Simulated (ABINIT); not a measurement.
NdN: hubbard response calculation (part 1 of 3)

The run: hubbard response calculation of NdN (Fm-3m, 2 atoms in the cell). Method and program: Kohn-Sham DFT of a periodic cell, LDA, DFT+U, JTH PAW LDA v2.0, spin-polarised (ABINIT 10.8.3).

The structure derives from an entry of the Crystallography Open Database.

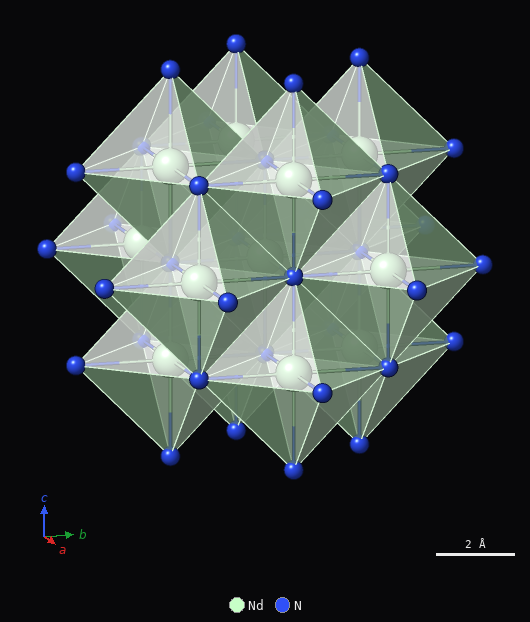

*The structure as given in the input (polyhedral view of the cell 4 times as large as that of the calculation, set on its symmetry axes, seen slightly off an axis; polyhedra are completed across the faces of the cell). An atom can appear more than once, as a periodic image.*

## The input
```
# Datasets
ndtset 2

# Pseudopotentials
pp_dirpath "./"
pseudos "Nd.LDA_PW-JTH.xml, N.LDA_PW-JTH.xml"

# Structure
acell 6.8575742233 6.8575742233 6.8575742233
rprim
     0.0000000000     0.7071067812     0.7071067812
     0.7071067812     0.0000000000     0.7071067812
     0.7071067812     0.7071067812     0.0000000000
ntypat 2
znucl 60 7
natom 2
typat 1 2
xred
            1/2            1/2            1/2
            0.0            0.0            0.0

# Plane-wave basis
ecut 22.0
pawecutdg 44.0

# k points
kptopt 2
ngkpt 4 4 4
nshiftk 1
shiftk 0.0 0.0 0.0

# Exchange and correlation
ixc 7

# Bands and occupations
nband 18
occopt 3
tsmear 0.00183747

# Spin
nsppol 2
spinat
     0.0000000000     0.0000000000     3.0000000000
     0.0000000000     0.0000000000     0.0000000000
nsym 1

# DFT+U
usepawu 1
lpawu 3 -1
upawu 0.0 0.0 eV
jpawu 0.0 0.0 eV
dmatpuopt 2

# SCF cycle
nstep 120
tolvrs 1.0e-9

# Output
prteig 0
prtebands 0
prtden 0
prtwf 0

# Linear response
irdwfk 1
macro_uj 1
pawujat 1
pawujv1 -0.1 eV
pawujv2 0.1 eV
```

## File gs.abi
```
# Pseudopotentials
pp_dirpath "./"
pseudos "Nd.LDA_PW-JTH.xml, N.LDA_PW-JTH.xml"

# Structure
acell 6.8575742233 6.8575742233 6.8575742233
rprim
     0.0000000000     0.7071067812     0.7071067812
     0.7071067812     0.0000000000     0.7071067812
     0.7071067812     0.7071067812     0.0000000000
ntypat 2
znucl 60 7
natom 2
typat 1 2
xred
            1/2            1/2            1/2
            0.0            0.0            0.0

# Plane-wave basis
ecut 22.0
pawecutdg 44.0

# k points
kptopt 2
ngkpt 4 4 4
nshiftk 1
shiftk 0.0 0.0 0.0

# Exchange and correlation
ixc 7

# Bands and occupations
nband 18
occopt 3
tsmear 0.00183747

# Spin
nsppol 2
spinat
     0.0000000000     0.0000000000     3.0000000000
     0.0000000000     0.0000000000     0.0000000000
nsym 1

# DFT+U
usepawu 1
lpawu 3 -1
upawu 0.0 0.0 eV
jpawu 0.0 0.0 eV
dmatpuopt 2

# SCF cycle
nstep 120
tolvrs 1.0e-9

# Output
prteig 0
prtebands 0
prtden 0
```

Hardware: 1 thread of Arm Neoverse V1, 112 GiB of memory available, shared host.

Launch command:
```bash
abinit gs.abi > log 2>&1
ln -s gso_WFK runi_DS1_WFK
ln -s gso_WFK runi_DS2_WFK
abinit run.abi > log 2>&1
lruj runo_DS1_LRUJ.nc runo_DS2_LRUJ.nc > lruj.log 2>&1
```

## What the program printed
```
.Version 10.8.3 of ABINIT
 DATASET    1 : space group P1 (#  1); Bravais aP (primitive triclinic)
================================================================================
 Values of the parameters that define the memory need for DATASET  1.
     intxc =       0    ionmov =       0      iscf =      17    lmnmax =      32
     lnmax =       8     mgfft =      30  mpssoang =       4    mqgrid =    3001
     natom =       2  nloc_mem =       2    nspden =       2   nspinor =       1
    nsppol =       2      nsym =       1    n1xccc =       1    ntypat =       2
    occopt =       3   xclevel =       1
       mpw =        1125          nfft =       27000          nkpt =          36
 PAW method is used; the additional fine FFT grid is defined by:
   mgfftf=        45    nfftf =     91125
================================================================================
================================================================================

 DATASET    2 : space group P1 (#  1); Bravais aP (primitive triclinic)
================================================================================
 Values of the parameters that define the memory need for DATASET  2.
     intxc =       0    ionmov =       0      iscf =      17    lmnmax =      32
     lnmax =       8     mgfft =      30  mpssoang =       4    mqgrid =    3001
     natom =       2  nloc_mem =       2    nspden =       2   nspinor =       1
    nsppol =       2      nsym =       1    n1xccc =       1    ntypat =       2
    occopt =       3   xclevel =       1
       mpw =        1125          nfft =       27000          nkpt =          36
 PAW method is used; the additional fine FFT grid is defined by:
   mgfftf=        45    nfftf =     91125
================================================================================
================================================================================

--------------------------------------------------------------------------------
------------- Echo of variables that govern the present computation ------------
--------------------------------------------------------------------------------
 -outvars: echo values of preprocessed input variables --------
            acell      6.8575742233E+00  6.8575742233E+00  6.8575742233E+00 Bohr
              amu      1.44240000E+02  1.40067400E+01
         atvshift1      -0.00367   -0.00367   -0.00367   -0.00367   -0.00367
                        -0.00367   -0.00367   -0.00367   -0.00367   -0.00367
                        -0.00367   -0.00367   -0.00367   -0.00367    0.00000
                         0.00000    0.00000    0.00000    0.00000    0.00000
                         0.00000    0.00000    0.00000    0.00000    0.00000
                         0.00000    0.00000    0.00000
         atvshift2       0.00367    0.00367    0.00367    0.00367    0.00367
                         0.00367    0.00367    0.00367    0.00367    0.00367
                         0.00367    0.00367    0.00367    0.00367    0.00000
                         0.00000    0.00000    0.00000    0.00000    0.00000
                         0.00000    0.00000    0.00000    0.00000    0.00000
                         0.00000    0.00000    0.00000
           diemix      4.50000000E-01
             ecut      2.20000000E+01 Hartree
           irdwfk           1
              ixc           7
           jdtset        1    2
           kptopt           2
         kptrlatt        4    0    0      0    4    0      0    0    4
          kptrlen      2.74302969E+01
            lpawu           3      -1
         macro_uj        1
            natom           2
            nband          18
        natvshift        7
           ndtset           2
            ngfft          30      30      30
          ngfftdg          45      45      45
             nkpt          36
           nspden           2
           nsppol           2
            nstep         120
             nsym           1
           ntypat           2
           occopt           3
        pawecutdg      4.40000000E+01 Hartree
           pawujv1    -3.6749322176E-03 Hartree
           pawujv2     3.6749322176E-03 Hartree
           prtden           0
        prtebands           0
           prteig           0
            prtwf           0
            rprim      0.0000000000E+00  7.0710678120E-01  7.0710678120E-01
                       7.0710678120E-01  0.0000000000E+00  7.0710678120E-01
                       7.0710678120E-01  7.0710678120E-01  0.0000000000E+00
          spgroup           1
           spinat      0.0000000000E+00  0.0000000000E+00  3.0000000000E+00
                       0.0000000000E+00  0.0000000000E+00  0.0000000000E+00
           tolvrs      1.00000000E-09
           tsmear      1.83747000E-03 Hartree
            typat      1  2
          usepawu           1
           useylm           1
           xangst      2.5659999983E+00  2.5659999983E+00  2.5659999983E+00
                       0.0000000000E+00  0.0000000000E+00  0.0000000000E+00
            xcart      4.8490372359E+00  4.8490372359E+00  4.8490372359E+00
                       0.0000000000E+00  0.0000000000E+00  0.0000000000E+00
             xred      5.0000000000E-01  5.0000000000E-01  5.0000000000E-01
                       0.0000000000E+00  0.0000000000E+00  0.0000000000E+00
            znucl       60.00000    7.00000

================================================================================

 chkinp: Checking input parameters for consistency, jdtset=   1.

 chkinp: Checking input parameters for consistency, jdtset=   2.

================================================================================
== DATASET  1 ==================================================================

--- !DatasetInfo
iteration_state: {dtset: 1, }
dimensions: {natom: 2, nkpt: 36, mband: 18, nsppol: 2, nspinor: 1, nspden: 2, mpw: 1125, }
cutoff_energies: {ecut:  22.0, pawecutdg:  44.0, }
electrons: {nelect:   1.90000000E+01, charge:   0.00000000E+00, occopt:   3.00000000E+00, tsmear:   1.83747000E-03, }
meta: {optdriver: 0, ionmov: 0, optcell: 0, iscf: 17, paral_kgb: 0, }
...

 Exchange-correlation functional for the present dataset will be:
  LDA: Perdew-Wang 92 LSD fit to Ceperley-Alder data - ixc=7
  J.P.Perdew and Y.Wang, PRB 45, 13244 (1992)

 Real(R)+Recip(G) space primitive vectors, cartesian coordinates (Bohr,Bohr^-1):
 R(1)=  0.0000000  4.8490372  4.8490372  G(1)= -0.1031133  0.1031133  0.1031133
 R(2)=  4.8490372  0.0000000  4.8490372  G(2)=  0.1031133 -0.1031133  0.1031133
 R(3)=  4.8490372  4.8490372  0.0000000  G(3)=  0.1031133  0.1031133 -0.1031133
 Unit cell volume ucvol=  2.2803240E+02 bohr^3
 Angles (23,13,12)=  6.00000000E+01  6.00000000E+01  6.00000000E+01 degrees

 Coarse grid specifications (used for wave-functions):

 getcut: wavevector=  0.0000  0.0000  0.0000  ngfft=  30  30  30
         ecut(hartree)=     22.000   => boxcut(ratio)=   2.07423

 Fine grid specifications (used for densities):

 getcut: wavevector=  0.0000  0.0000  0.0000  ngfft=  45  45  45
         ecut(hartree)=     44.000   => boxcut(ratio)=   2.14877

--- Pseudopotential description ------------------------------------------------
- pspini: atom type   1  psp file is ./Nd.LDA_PW-JTH.xml
 Pseudopotential format is: paw10
 basis_size (lnmax)=  8 (lmn_size= 32), orbitals=   0   0   1   1   2   2   3   3
 Spheres core radius: rc_sph= 2.50713347
 Shapefunction is SIN type: shapef(r)=[sin(pi*r/rshp)/(pi*r/rshp)]**2
 Radius for shape functions =  2.31598197
 Compensation charge density is not taken into account in XC energy/potential

- pspini: atom type   2  psp file is ./N.LDA_PW-JTH.xml
 Pseudopotential format is: paw10
 basis_size (lnmax)=  4 (lmn_size=  8), orbitals=   0   0   1   1
 Spheres core radius: rc_sph= 1.20497474
 Shapefunction is SIN type: shapef(r)=[sin(pi*r/rshp)/(pi*r/rshp)]**2
 Radius for shape functions =  1.00243812
 Compensation charge density is not taken into account in XC energy/potential

   1.28663872E+03                                ecore*ucvol(ha*bohr**3)
--------------------------------------------------------------------------------

-inwffil : will read wavefunctions from disk file runi_DS1_WFK

 ******************************************
 DFT+U Method used: FLL
 ******************************************

================================================================================

--- !BeginCycle
iteration_state: {dtset: 1, }
solver: {iscf: 17, nstep: 120, nline: 4, wfoptalg: 10, }
tolerances: {tolvrs: 1.00E-09, }
...

     iter   Etot(hartree)      deltaE(h)  residm     nres2   difmagsph maxmagsph
 ETOT  1  -68.119586389733    -6.812E+01 1.257E-06 9.128E-02 3.005E+00 3.005E+00
 ETOT  2  -68.119868723929    -2.823E-04 1.843E-06 3.698E-01 9.031E-02 2.914E+00
 ETOT  3  -68.119499166195     3.696E-04 4.368E-04 1.824E-03 5.291E-02 2.967E+00
 ETOT  4  -68.119514083136    -1.492E-05 5.944E-07 1.840E-03 6.028E-04 2.967E+00
 ETOT  5  -68.119512473488     1.610E-06 1.256E-06 3.694E-04 8.622E-04 2.968E+00
 ETOT  6  -68.119514167439    -1.694E-06 1.467E-06 1.540E-03 4.279E-03 2.972E+00
 ETOT  7  -68.119512697825     1.470E-06 9.068E-07 2.994E-04 6.948E-04 2.971E+00
 ETOT  8  -68.119512649722     4.810E-08 1.853E-07 2.092E-04 8.974E-05 2.971E+00
 ETOT  9  -68.119512604784     4.494E-08 1.403E-06 1.573E-04 1.427E-04 2.971E+00
 ETOT 10  -68.119512448219     1.566E-07 1.549E-07 2.736E-06 9.407E-04 2.970E+00
 ETOT 11  -68.119512458685    -1.047E-08 4.154E-07 8.491E-06 2.126E-05 2.970E+00
 ETOT 12  -68.119512448954     9.732E-09 1.067E-07 4.130E-07 6.957E-05 2.970E+00
 ETOT 13  -68.119512449441    -4.872E-10 4.467E-07 2.386E-08 1.196E-05 2.970E+00
 ETOT 14  -68.119512449587    -1.459E-10 7.659E-08 7.838E-08 4.151E-05 2.970E+00
 ETOT 15  -68.119512449564     2.291E-11 3.103E-07 2.797E-08 4.189E-05 2.970E+00
 ETOT 16  -68.119512449570    -6.281E-12 5.666E-08 1.908E-08 4.312E-06 2.970E+00
 ETOT 17  -68.119512449563     7.219E-12 2.332E-07 7.299E-09 4.877E-06 2.970E+00
 ETOT 18  -68.119512449563    -1.137E-13 4.107E-08 4.235E-09 1.820E-06 2.970E+00
 ETOT 19  -68.119512449563     7.248E-13 1.670E-07 4.944E-10 6.151E-06 2.970E+00

 At SCF step   19       nres2   =  4.94E-10 < tolvrs=  1.00E-09 =>converged.

 Cartesian components of stress tensor (hartree/bohr^3)
  sigma(1 1)=  5.30118551E-04  sigma(3 2)= -2.33862729E-10
  sigma(2 2)=  5.30122521E-04  sigma(3 1)=  2.97342683E-09
  sigma(3 3)=  5.30119296E-04  sigma(2 1)=  1.60556109E-09

--- !ResultsGS
iteration_state: {dtset: 1, }
comment   : Summary of ground state results
lattice_vectors:
- [  0.0000000,   4.8490372,   4.8490372, ]
- [  4.8490372,   0.0000000,   4.8490372, ]
- [  4.8490372,   4.8490372,   0.0000000, ]
lattice_lengths: [   6.85757,    6.85757,    6.85757, ]
lattice_angles: [ 60.000,  60.000,  60.000, ] # degrees, (23, 13, 12)
lattice_volume:   2.2803240E+02
convergence: {deltae:  7.248E-13, res2:  4.944E-10, residm:  1.670E-07, diffor: null, }
etotal    :  -6.81195124E+01
entropy   :   0.00000000E+00
fermie    :   1.78039780E-01
cartesian_stress_tensor: # hartree/bohr^3
- [  5.30118551E-04,   1.60556109E-09,   2.97342683E-09, ]
- [  1.60556109E-09,   5.30122521E-04,  -2.33862729E-10, ]
- [  2.97342683E-09,  -2.33862729E-10,   5.30119296E-04, ]
pressure_GPa:  -1.5597E+01
xred      :
- [  5.0000E-01,   5.0000E-01,   5.0000E-01, Nd]
- [  0.0000E+00,   0.0000E+00,   0.0000E+00,  N]
cartesian_forces: # hartree/bohr
- [ -5.94367141E-10,  -1.30874233E-09,   3.32984546E-10, ]
- [  5.94367141E-10,   1.30874233E-09,  -3.32984546E-10, ]
force_length_stats: {min:   1.47545162E-09, max:   1.47545162E-09, mean:   1.47545162E-09, }
...

 Integrated electronic and magnetization densities in atomic spheres:
 ------------------------------------------------------------------------------------------------------------
 Radius=ratsph(iatom), smearing ratsm=  0.0000. Diff(up-dn)=approximate z local magnetic moment.
    Atom    Radius    up_density   dn_density  Total(up+dn)  Diff(up-dn)
    1 Nd   2.50713     7.109278     4.139359     11.248636     2.969919
    2  N   1.20497     1.161124     1.296462      2.457586    -0.135338
 ------------------------------------------------------------------------------------------------------------
  Sum:                 8.270402     5.435821     13.706223     2.834581
 Total magnetization (from the atomic spheres):                2.834581
 Total magnetization (exact up - dn):                          2.938599

 ---------- DFT+U DATA ---------------------------------------------------

 ====== For Atom     1, occupations for correlated orbitals. lpawu =   3

 Atom   1. Occ. for lpawu and for spin  1 =   2.98478
 Atom   1. Occ. for lpawu and for spin  2 =   0.11294
 => On atom   1,  local Mag. for lpawu is       -2.871842

 == Occupation matrix for correlated orbitals:

 Occupation matrix for spin  1
     0.39762    0.00000   -0.14842    0.00000   -0.00000    0.00000   -0.00000
     0.00000    0.36880   -0.00000   -0.00000    0.00000   -0.00000    0.00000
    -0.14842   -0.00000    0.47436   -0.00000    0.00000    0.00000   -0.00000
     0.00000   -0.00000   -0.00000    0.28271    0.00000   -0.00005    0.00000
    -0.00000    0.00000    0.00000    0.00000    0.47426   -0.00000    0.14844
     0.00000   -0.00000    0.00000   -0.00005   -0.00000    0.58930    0.00000
    -0.00000    0.00000   -0.00000    0.00000    0.14844    0.00000    0.39772

 Occupation matrix for spin  2
     0.02121    0.00000    0.00967   -0.00000    0.00000   -0.00000    0.00000
     0.00000    0.00066    0.00000   -0.00000   -0.00000    0.00000   -0.00000
     0.00967    0.00000    0.01621    0.00000    0.00000   -0.00000    0.00000
    -0.00000   -0.00000    0.00000    0.02870   -0.00000    0.00000    0.00000
     0.00000   -0.00000    0.00000   -0.00000    0.01622    0.00000   -0.00967
    -0.00000    0.00000   -0.00000    0.00000    0.00000    0.00872    0.00000
     0.00000   -0.00000    0.00000    0.00000   -0.00967    0.00000    0.02121

 ---------- calculate U, (J) start ----------

 All pawujat  ok and equal to   1
 macro_uj=1 and nspden=2: standard determination of Hubbard U-parameter

*********************************************************************
************************  Linear Response U  ************************

 Info printed for perturbed atom:    1

  Perturbations           Occupations
 --------------- -----------------------------
    alpha [eV]     Unscreened      Screened
 --------------- -----------------------------
   0.0000000000   3.0862486998   3.0862486998
  -0.1000000000   3.1098807454   3.0977208887

                    Scalar response functions:
                    Chi0 [eV^-1]:     -0.52516
                    Chi [eV^-1]:      -0.11472

 The scalar U from the two-point regression scheme is   6.81254 eV.
*********************************************************************
*********************************************************************
Note: For more reliable linear regressions of the response
matrices, it is advised that you have more than two points.
See the LRUJ protocol for more information.

 URES      ii    nat       r_max    U(J)[eV]   U_ASA[eV]   U_inf[eV]
 URES       1      1     0.00000     1.70313     1.64713     1.60829
 URES       2      8     9.69810     5.97148     5.77512     5.63895
 URES       3     27    11.87770     6.56054     6.34480     6.19521
 URES       4     64    19.39610     6.70612     6.48559     6.33268
 URES       5    125    20.57270     6.75804     6.53581     6.38171
 URES       6    216    29.09420     6.78100     6.55801     6.40339
```

The ABINIT run behind this (2 atoms in its input) took 7.5 min of wall time on one thread of Arm Neoverse V1. The machine was shared with other jobs, which can slow a run.
